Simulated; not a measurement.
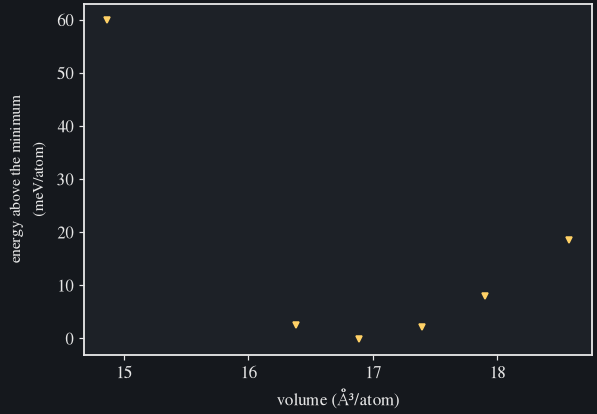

The plot gives the computed energy above the minimum against volume for MoS₂, space group R-3m (No. 166).

The given structure:
```cif
data_structure
_symmetry_space_group_name_H-M 'P 1'
_symmetry_Int_Tables_number 1
_cell_length_a 6.2275
_cell_length_b 6.2275
_cell_length_c 6.2275
_cell_angle_alpha 29.142
_cell_angle_beta 29.142
_cell_angle_gamma 29.142
_cell_volume 50.67
loop_
_atom_site_label
_atom_site_type_symbol
_atom_site_fract_x
_atom_site_fract_y
_atom_site_fract_z
_atom_site_occupancy
Mo1 Mo 0.00000 0.00000 0.00000 1
S1 S 0.75633 0.75633 0.75633 1
S2 S 0.24367 0.24367 0.24367 1
```

How it was computed, with an electronic-structure code: third-order Birch-Murnaghan fit to density functional energies at scaled volumes of the given relaxed cell, shape and atoms relaxed at each volume (as far as symmetry leaves them free); energies count from the fitted minimum; plane waves with PAW datasets, Γ-centred k mesh. Level: PBE with D3(BJ), no spin polarisation.

```
       setting     value
   wave cutoff    420 eV
        k mesh  18×18×18
   occupations  Gaussian
smearing width    0.1 eV
```

The points at volume 15.370 Å³/atom and 15.876 Å³/atom are left out of the plot. What values does the calculation give there?

```json
{"volume (Å³/atom)": "15.370", "energy above the minimum (meV/atom)": "30.5"}
{"volume (Å³/atom)": "15.876", "energy above the minimum (meV/atom)": "12.1"}
```

Note: pressure derivative unusual.

Wall times with 3 atoms in the input, where recorded: PBE+D3(BJ) fixed-volume relaxation (7 runs), 81 s to 1.9 min each; PBE+D3(BJ) cell relaxation, 1.7 min. They ran on one thread of Intel Xeon Platinum 8259CL (Skylake/Cascade Lake). Launch command: `dft run input.yaml --threads 1 --pin off --max-ram 2560MiB --backend cpu --events-out ev --progress --plain --runs-dir out`. This isn't a like-for-like benchmark. The hosts were shared, so the times are rough. The program was a development build.
